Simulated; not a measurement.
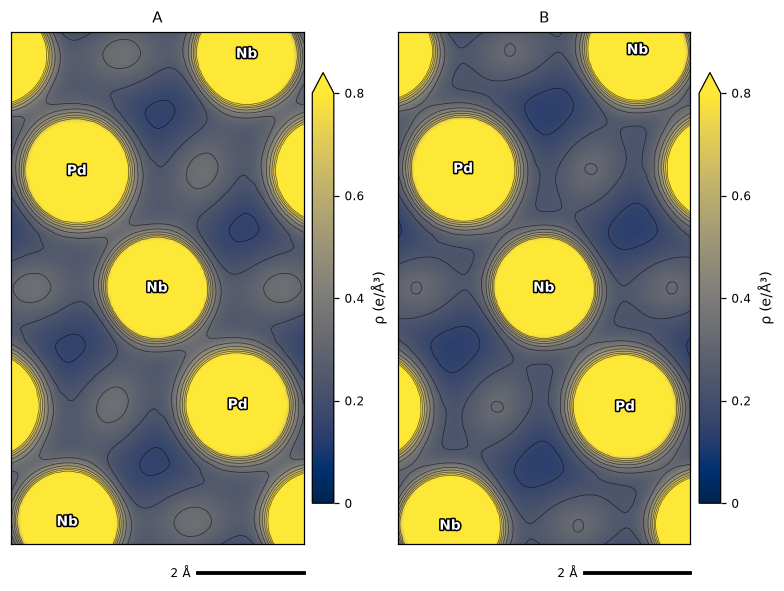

NbPd3. The valence electron density of two cells that differ in size and shape, on the (001) plane of each (indices in the axes of the calculation cell), at one length scale and on one colour scale; one has 14.3 and the other 15.1 Å³ an atom.

Space group I4/mmm; computed without spin polarisation.

All numbers below come from DFT, LDA, PAW with the program's default frozen-core files, scalar-relativistic.

The larger cell:

```
CELL_PARAMETERS angstrom
-1.93500 1.93500 4.01980
1.93500 -1.93500 4.01980
1.93500 1.93500 -4.01980
ATOMIC_POSITIONS crystal
Nb 0.00000 0.00000 0.00000
Pd 0.75000 0.25000 0.50000
Pd 0.25000 0.75000 0.50000
Pd 0.50000 0.50000 0.00000
```

The smaller cell: a = 4.765 Å, b = 4.765 Å, c = 4.765 Å, α = 132.77°, β = 132.77°, γ = 69.02°.

Which panel shows the smaller cell, and what does the compression change?

Panel A is the smaller cell, by 5 % in volume. From the larger cell to the smaller, Nb–Pd goes from 2.74 to 2.70 Å, and the density at its midpoint from 0.32 to 0.34 e/Å³; the pressure goes from −7 to 6 GPa.

Of two timed runs behind this (inputs of 4 atoms), the shorter took 35 s of wall time and the longer 39 s, on one thread of AMD EPYC 7R43 (Zen 3). Launch command: `dft run input.yaml --threads 1 --pin off --max-ram 4096MiB --backend cpu --events-out ev --progress --plain --runs-dir out`. The hosts were shared with other jobs. The program was a development build.
